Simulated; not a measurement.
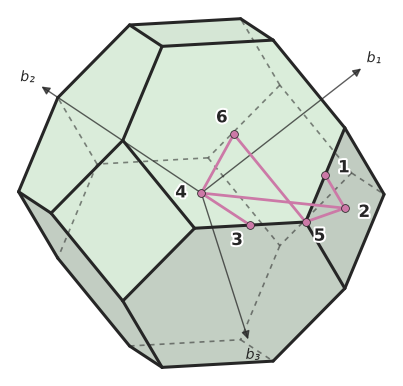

The first Brillouin zone of a face-centred cubic lattice (cF; extended symbol cF2) is drawn with its special points numbered. Crystal: Sb, coordinates from a relaxation with DFT, PBEsol, plane waves (420 eV) with PAW, scalar-relativistic; the starting structure was generated, so it need not be a known form of this composition. Geometry calculated from the standardised cell; symmetry tolerance 0.002 Å.

a = 4.713 Å, b = 4.713 Å, c = 4.713 Å, α = 90.00°, β = 90.00°, γ = 90.00°.

Labels and path follow the convention of Hinuma et al. (2017), as computed by seekpath; the arrows show the directions of the reciprocal primitive vectors b₁, b₂, b₃, in which coordinates are given.

### Give the label and coordinates of each numbered point.

```tsv
no.	label	coordinates
1	U	(5/8, 1/4, 5/8)
2	X	(1/2, 0, 1/2)
3	K	(3/8, 3/8, 3/4)
4	Γ	(0, 0, 0)
5	W	(1/2, 1/4, 3/4)
6	L	(1/2, 1/2, 1/2)
```

Run time: the PBEsol relaxation behind this took 2.7 s of wall time on 2 threads (processor not recorded). The program was a development build.
